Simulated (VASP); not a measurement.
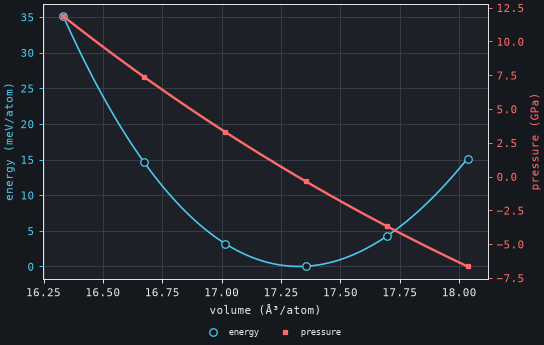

Plotted: energy and pressure against volume for ThN, space group Fm-3m (No. 225).

Cell as given: a = 3.637 Å, b = 3.637 Å, c = 3.637 Å, α = 60.00°, β = 60.00°, γ = 60.00°; 2 atoms.

Method: plane-wave DFT, no spin polarisation; energies at scaled volumes of the given cell, shape and fractions fixed, counted from the fit's minimum, third-order Birch-Murnaghan fit (VASP 6.6.1). Level: PBE.

k mesh 9×9×9; occupations Fermi–Dirac; smearing width 0.05 eV; potentials VASP PAW PBE potentials, recommended; wave cutoff 520 eV.

Give the values behind the plot as a table.

```
volume (Å³/atom)  energy (meV/atom)  pressure (GPa)
           16.33              35.09           11.86
           16.67              14.60            7.37
           17.01               3.22            3.31
           17.35               0.02           -0.36
           17.69               4.24           -3.67
           18.04              15.13           -6.65
```

Limits of the calculation: spin-orbit coupling left out, heavy elements.

Wall time of the runs with 2 atoms in the input: PBE single point, 18 s; PBE equation of state (5 runs), 19 s to 1.9 min each. They ran on one MPI rank of Intel Xeon Platinum 8559C (Emerald Rapids). Launch command: `mpirun -np 1 vasp_std > vasp.out`. The times give a sense of scale, and aren't a controlled comparison. The hosts were shared with other jobs.
